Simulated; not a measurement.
Consider this structure.

Space group Pca2_1 (No. 29). a = 5.247 Å, b = 5.030 Å, c = 4.908 Å, α = 90.00°, β = 90.00°, γ = 90.00°
| atom | site | symmetry | x | y | z |
| --- | --- | --- | --- | --- | --- |
| Hf | 4a | 1 | 0.0324 | 0.2678 | 0.2462 |
| O | 4a | 1 | 0.3736 | 0.0779 | 0.3710 |
| O | 4a | 1 | 0.7367 | 0.4578 | 0.4958 |

What does this file describe?

Answer. Formula: HfO2. It is primitive orthorhombic, space group Pca2_1 (No. 29). With Z = 4, the cell contains 4 Hf, 8 O. Hf is surrounded by seven O at 2.02 to 2.21 Å. O takes two kinds of site: 4a with three Hf at 2.02 to 2.13 Å; 4a with four Hf in a distorted tetrahedral arrangement at 2.10 to 2.21 Å. Some metal-metal contacts may not be counted. The bonds build a three-dimensional framework.

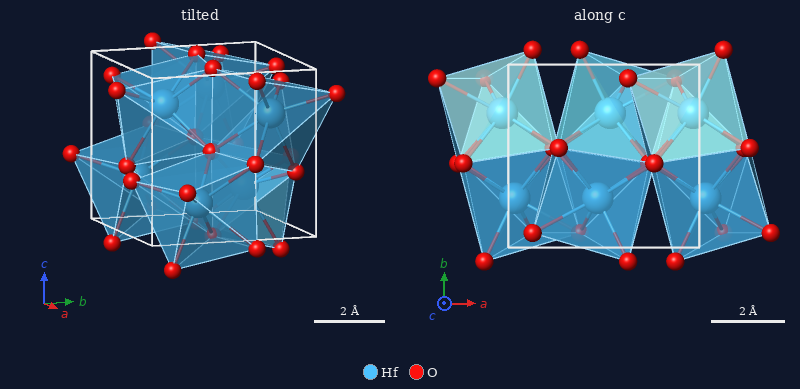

The structure above is drawn in polyhedral style and viewed slightly off an axis and along the c axis. The conventional unit cell is drawn as a box. Some atoms of the next cells are drawn as well. Colours: hafnium blue, oxygen red.

Provenance: a structure listed in the Materials Project. The cell was then strained or its atoms displaced on purpose. It was the input of a calculation with the program.

At this level of theory the cell isn't at rest (compressed, at 7 GPa), so its distances can differ from those at equilibrium, the more so the softer the solid.

The HSE06 single point behind this (12 atoms in its input) took 1.9 min on one NVIDIA H100 GPU, with 2 threads of AMD EPYC 7R13 (Zen 3). The host was shared, so the time is rough. The program was a development build.
